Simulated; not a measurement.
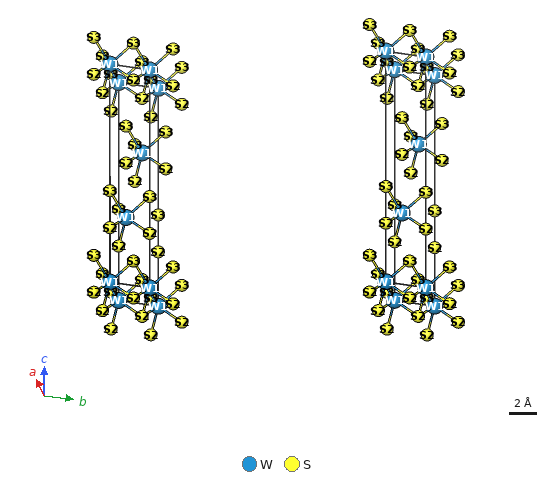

Two geometries of solid WS2 (set up in R3m) (coarse preliminary run), drawn at one scale. One is the start of a relaxation, the other its converged end. The picture is a ball-and-stick view of the conventional cell (3 times the calculation's cell), seen from a free direction. Lengths and directions refer to the drawn axes.

Computed with DFT r2SCAN, scalar-relativistic, plane waves, PAW. (plane-wave cutoff 500 eV; k-point mesh 6 × 6 × 6; occupations gaussian; smearing width 0.1 eV; no spin polarisation; cell and atoms relaxed; force threshold 0.05 eV/Å; at most 80 steps)

> Which geometry has the lower energy?

The right one is the relaxed one. The atom that moves furthest relative to the cell is S3 (0.10 Å along −c). By element the largest moves are S 0.10 Å, W 0.01 Å. Cell: a = b 3.158 → 3.182 Å (+0.8 %), c 18.490 → 19.571 Å (+5.8 %). Volume +7.5 %. Some distances before and after: W1–W1 3.158 → 3.182 Å, W1–S2 2.391 → 2.410 Å, W1–S3 2.415 → 2.411 Å. The space group stays R3m (No. 160). After 3 accepted moves (5 points after the start) the energy has fallen by 32.5 meV per cell of the calculation. The largest force component goes from 0.62 to 0.036 eV/Å. Pressure: 2.58 GPa at the start and −0.13 GPa at the end. The line search rejected the trial step at point 1 of the run, counted from 0. The SCF was repeated once at an unchanged geometry on a basis and grid sized afresh for the cell, which shifted the energy by 1.2 meV per cell of the calculation at most.

A run of the r2SCAN cell relaxation behind this (3 atoms in its input) took 32 s on one thread of Intel Xeon 6975P-C (Granite Rapids), with a peak memory of 0.51 GiB. The command was `dft run input.yaml --threads 1 --pin off --max-ram 2560MiB --backend cpu --events-out ev --progress --plain --runs-dir out`. The host was shared with other jobs. The program was a development build.
